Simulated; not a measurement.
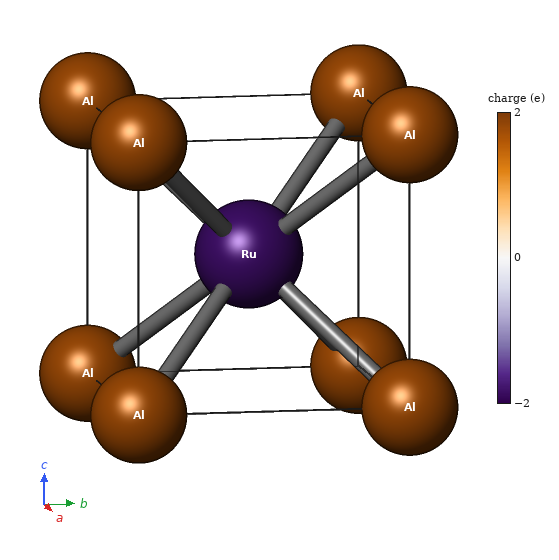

Crystal structure, ball-and-stick style, seen slightly off an axis. The edges of the simulation cell are marked. The atoms of this AlRu cell are coloured by their Bader charge.

Computational set-up: DFT, PAW plane waves, PBE, plane waves up to 420 eV, an 11×11×11 mesh of k-points, Fermi-Dirac smearing of 0.1 eV, no spin polarisation.

Question: What do the colours say about charge transfer?

Answer: Most positive: Al; most negative: Ru. Charges: about Al +1.8 e; Ru -1.8 e.

Where the cell comes from: a structure as deposited in the Crystallography Open Database, scaled to 104.2 % of the listed volume. No relaxation was applied. It was run through an electronic-structure code as a DFT input.

At this level of theory the cell isn't at rest (stretched, at -5 GPa), so its distances can differ from those at equilibrium, the more so the softer the solid.

Cost: the run behind this (2 atoms in its input) took 20 s of wall time on one thread (processor not recorded). The program was a development build.
